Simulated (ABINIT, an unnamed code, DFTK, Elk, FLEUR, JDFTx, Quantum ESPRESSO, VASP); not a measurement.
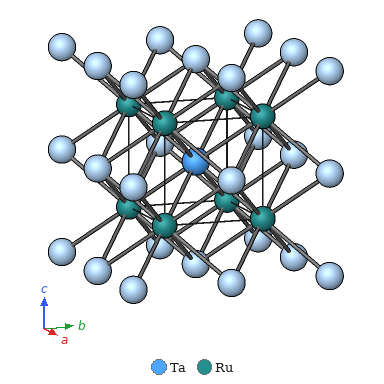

TaRu, caesium chloride (CsCl, B2) type, space group Pm-3m (No. 221), a = 3.187 Å, b = 3.187 Å, c = 3.187 Å, α = 90.00°, β = 90.00°, γ = 90.00° (16.19 Å³/atom). This ball-and-stick model is shown slightly off an axis. Lines trace the edges of the conventional unit cell. Periodic images bonded to atoms of the box are shown as well, in fainter colours. The cell is a structure as deposited in the Crystallography Open Database.

The cell was scaled uniformly, at fixed shape and fractional positions, in eight programs or potential sets. Alike in all runs: functional PBE; k mesh 8 × 8 × 8 on the run's cell of 2 atoms; occupations fermi-dirac, width 0.05 eV; no spin polarisation; no spin-orbit coupling.

Energies from Elk (all-electron):

```tsv
volume (Å³/atom)	E − E(lowest point) (meV/atom)
15.214	32.82
15.538	10.50
15.861	0.00
16.185	0.32
16.509	10.35
16.833	29.00
17.156	55.32
```

Question: What equilibrium volume and bulk modulus do these points give?

Answer: V0 = 16.01 Å³/atom (a0 = 3.176 Å), B0 = 250 GPa and B0′ = 4.4. V0 lies 1.1 % below the volume of the cell as given.

The same fit in all programs:

| program | V0 (Å³/atom) | a0 (Å) | B0 (GPa) | B0′ |
| --- | --- | --- | --- | --- |
| Elk (all-electron) | 16.01 | 3.176 | 250 | 4.4 |
| FLEUR (all-electron) | 16.01 | 3.176 | 251 | 4.3 |
| VASP (PBE potentials, release 64 Ta_pv, Ru_pv) | 16.02 | 3.176 | 251 | 4.4 |
| unnamed code (unnamed-code PAW soft_1) | ? | ? | ? | ? |
| Quantum ESPRESSO (SSSP 1.3 efficiency) | 15.99 | 3.174 | 252 | 4.3 |
| DFTK (PseudoDojo 0.4.1 standard) | 16.01 | 3.176 | 251 | 4.4 |
| ABINIT (JTH PAW PBE v2.0) | 16.01 | 3.175 | 251 | 4.5 |
| JDFTx (PseudoDojo 0.5 standard) | 16.02 | 3.176 | 251 | 4.4 |

Question: What does the unnamed code (unnamed-code PAW soft_1) give?

Answer: V0 = 16.00 Å³/atom, a0 = 3.175 Å, B0 = 251 GPa and B0′ = 4.4. The other rows span 15.99 to 16.02 Å³/atom and 250 to 252 GPa.

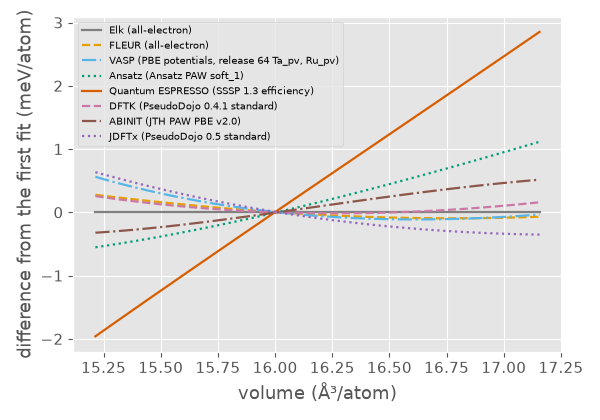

Each fitted curve, counted from its own minimum, less that of Elk (all-electron). With one functional throughout, the spread comes from potentials, basis sets and numerical settings; B0′ is uncertain by a few tenths over so narrow a range.

Wall-clock times with 2 atoms in the input: PBE equation of state in the unnamed code, 8.5 s on one thread. Time covers all that its run computed. The hosts were shared, and the unnamed code was a development build. The version of Quantum ESPRESSO was 7.5.
